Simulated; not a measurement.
SiTe$_{2}$

Input

```
crystal:
  lattice:
    - [3.8004703723, 0.0, 0.0]
    - [-1.9002351861, 3.2913038887, 0.0]
    - [0.0, 0.0, 7.0790864]
  atoms:
    - { symbol: Te, position: [0.6666666667, 0.3333333333, 0.2265916] }
    - { symbol: Te, position: [0.3333333333, 0.6666666667, 0.7734084] }
    - { symbol: Si, position: [0.0, 0.0, 0.0] }
hamiltonian:
  xc: pbesol
  pseudopotentials: { kind: paw }
  dispersion: d3bj
kpoints:
  mp_grid: { grid: [8, 8, 4] }
scf:
  occupations: { method: fermi_dirac, width: 0.05 }
output:
  forces: true
  stress: true
  eigenvalues: true
  write_density: true
  write_potential: true
  elf: true
  volumetric_format: npy
relax:
  f_tol: 0.01
  max_steps: 40
  cell: { stress_tol: 0.05 }
```

Launched as:

```sh
dft run input.yaml --threads 2 --pin off --max-ram 5632MiB --backend cpu --events-out ev --progress --plain --runs-dir out
```

Below, planes, directions and counts refer to the conventional cell (a = 3.73 Å, b = 3.73 Å, c = 6.05 Å, α = 90.00°, β = 90.00°, γ = 120.00°).

The fields are those of the run's last geometry, not of the input's.

Space group P-3m1; a cell that goes back to a database of computed crystals (as listed there, or changed since), not necessarily the ambient phase.

The calculation used an electronic-structure code, Kohn-Sham DFT of a periodic cell, PBEsol with D3(BJ), built-in PAW.

The density is the valence pseudo-density of a PAW calculation; it isn't the true density close to the nuclei.

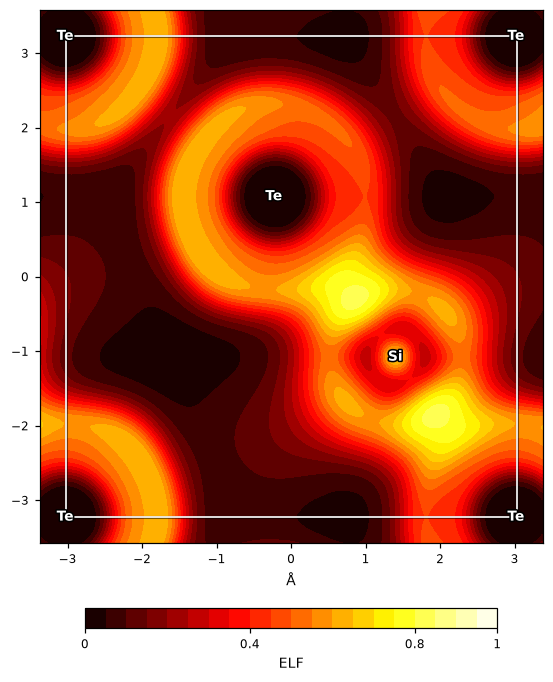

Figure 1. ELF on the (110) plane of the conventional cell.

**Interpret the plot.**

The plane passes through Te and Si nuclei. Si–Te (2.70 Å): the ELF peaks at about 0.80 between the atoms.

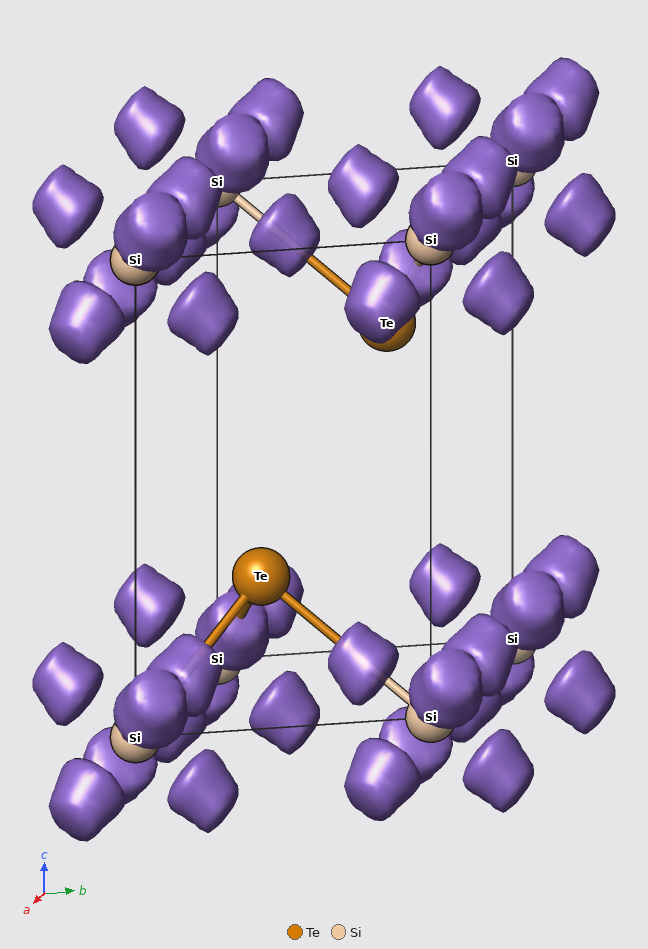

Figure 2. Isosurface of the ELF at 0.7 (purple), seen slightly off an axis. Only the valence region is drawn (cores and ρ < 0.01 e/Å³ removed). Sticks mark near contacts.

**Describe the localisation domains.**

At this value the surface marks out six regions between bonded Si–Te atoms, counted in one cell of 3 atoms. Any copies at cell faces, edges or corners count once.

**Metal or insulator at this level of theory?**

It is gapless in this calculation (a metal or semimetal).

Run time: the PBEsol+D3(BJ) cell relaxation behind this (3 atoms in its input) needed 55 s on 2 threads of Intel Xeon at 2.5 GHz (Skylake/Cascade Lake), with a peak memory of 0.44 GiB. The host was shared with other jobs. The program was a development build.
